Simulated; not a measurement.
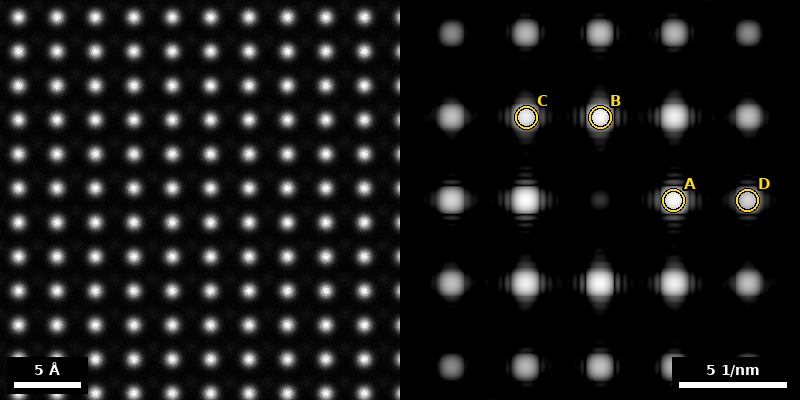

Dark-field STEM-like image of NbN (P-6m2, No. 187) along [100]. Simulation: incoherent imaging, intensity Z^1.7 per atom, probe width 0.86 Å, thin sample. The probe carries 15 % of its weight in a tail 2.5 times as wide. Shot noise was added. Model: the geometry relaxed with DFT, PAW plane waves, pbe, spin-orbit.

The right panel is the modulus of the image's Fourier transform on a logarithmic scale.

a = 2.962 Å, b = 2.962 Å, c = 2.882 Å, α = 90.00°, β = 90.00°, γ = 120.00°

Index the marked spots and give their plane spacings (the zone axis points at the viewer; indices equivalent by symmetry, or all signs reversed, are as good).

Answer. A: (001), d = 2.88 Å; B: (0 -1 0), d = 2.57 Å; C: (0 -1 -1), d = 1.92 Å; D: (002), d = 1.44 Å. A and B enclose 90°, and every spot obeys the zone law hu + kv + lw = 0 for [100].

The run behind this (2 atoms in its input) needed 45 s of wall time on 2 threads of Arm Neoverse V2. The host was shared, and the program was a development build.
